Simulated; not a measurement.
A structure file:

```yaml
crystal:
  lattice:
    - [5.03221, 0.00000, 0.00000]
    - [0.00000, 5.03221, 0.00000]
    - [0.00000, 0.00000, 7.00655]
  atoms:
    - { symbol: Si, position: [0.30028, 0.30028, 0.00000] }
    - { symbol: Si, position: [0.19972, 0.80028, 0.25000] }
    - { symbol: Si, position: [0.69972, 0.69972, 0.50000] }
    - { symbol: Si, position: [0.80028, 0.19972, 0.75000] }
    - { symbol: O, position: [0.23920, 0.10440, 0.17870] }
    - { symbol: O, position: [0.39560, 0.73920, 0.42870] }
    - { symbol: O, position: [0.76080, 0.89560, 0.67870] }
    - { symbol: O, position: [0.60440, 0.26080, 0.92870] }
    - { symbol: O, position: [0.73920, 0.39560, 0.57130] }
    - { symbol: O, position: [0.89560, 0.76080, 0.32130] }
    - { symbol: O, position: [0.26080, 0.60440, 0.07130] }
    - { symbol: O, position: [0.10440, 0.23920, 0.82130] }
```

What does this file describe?

Answer. The stoichiometry is SiO₂. The symmetry is that of P4_12_12 (No. 92), on a primitive tetragonal lattice. With Z = 4, the cell contains 4 Si, 8 O. The polyhedra are SiO4 tetrahedra; they share corners. Si is linked to four O in a tetrahedral arrangement at 1.62 Å. Around each O lie two Si in a bent arrangement at 1.62 Å. The bonds build a three-dimensional framework.

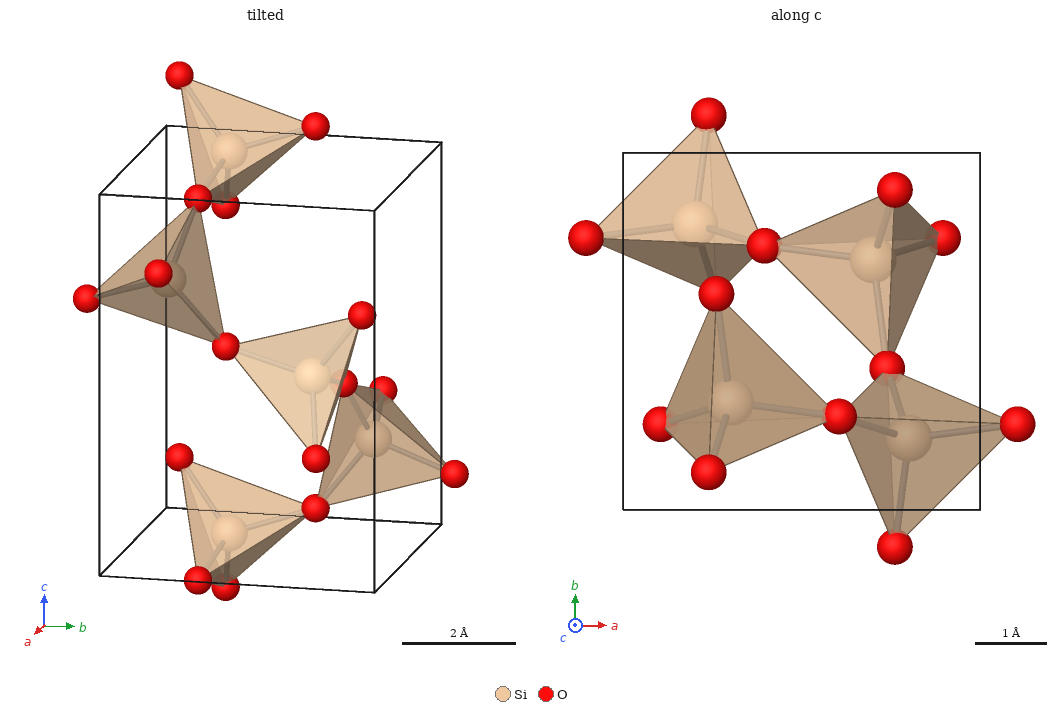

Polyhedral representation of a periodic structure, projected slightly off an axis and along the c axis. Thin lines show the conventional unit cell, with boundary atoms drawn in all their periodic places. A few atoms beyond the faces are included.

About the cell: it is a structure as deposited in the Crystallography Open Database, scaled to 103.7 % of the listed volume, and it is unrelaxed. It went into a calculation with the program.

Cost: the run behind this (12 atoms in its input) took 3.2 min (wall time) on one thread (processor not recorded). The program was a development build.
